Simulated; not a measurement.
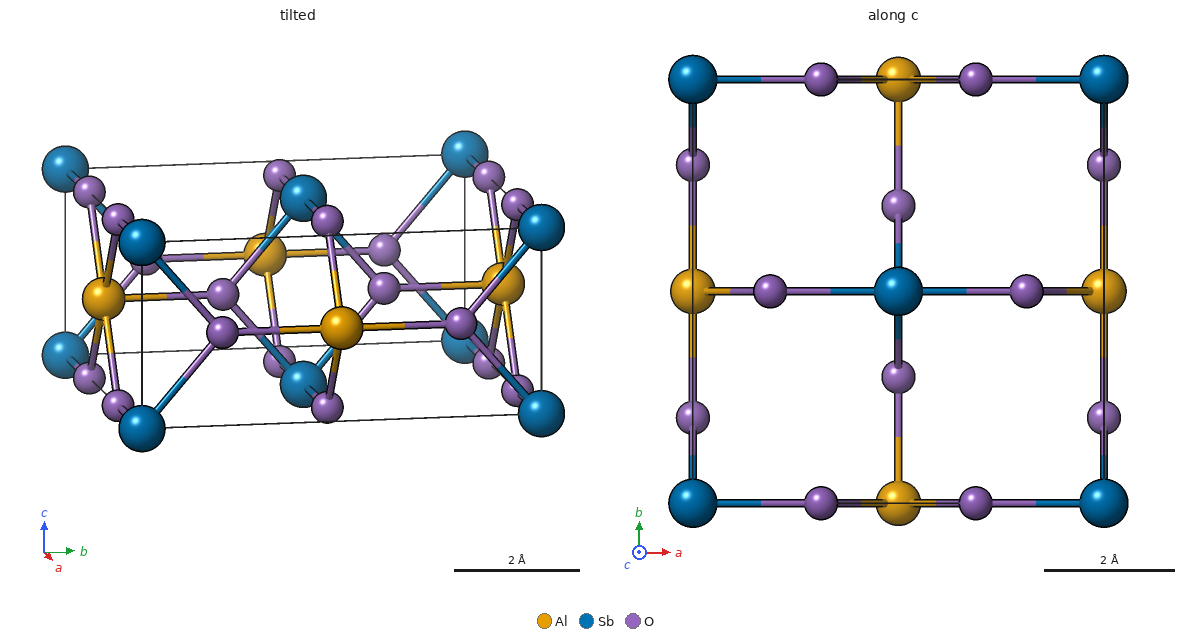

The structure above is drawn in ball-and-stick style and viewed slightly off an axis and along the c axis. The parallelepiped is the conventional unit cell.

The cell is given by a = 6.354 Å, b = 6.551 Å, c = 3.050 Å, α = 90.00°, β = 90.00°, γ = 90.00°.

Bonds shown: Al–O up to 2.43 Å, O–Sb up to 2.52 Å (cut-off distances).

### Formula?

AlSbO4. The cell holds 2 Al, 2 Sb, 8 O, counting shared atoms by their share.

### What lattice type does the structure have?

Base-centred orthorhombic.

### What space-group symmetry does the structure have?

Cmmm (No. 65), with Al on 2c, Sb on 2a, O on 4g and O on 4j.

### What kind of network do the bonds form?

The bonds build a three-dimensional framework.

The structure comes from a structure listed in the Materials Project. Earlier steps of the study may have refined or changed the cell and positions. An electronic-structure calculation with the program was run on it.

Time and hardware: the run behind this (6 atoms in its input) took 9.3 s of wall time on one thread of Arm Neoverse V2. The host was shared with other jobs. The program was a development build.
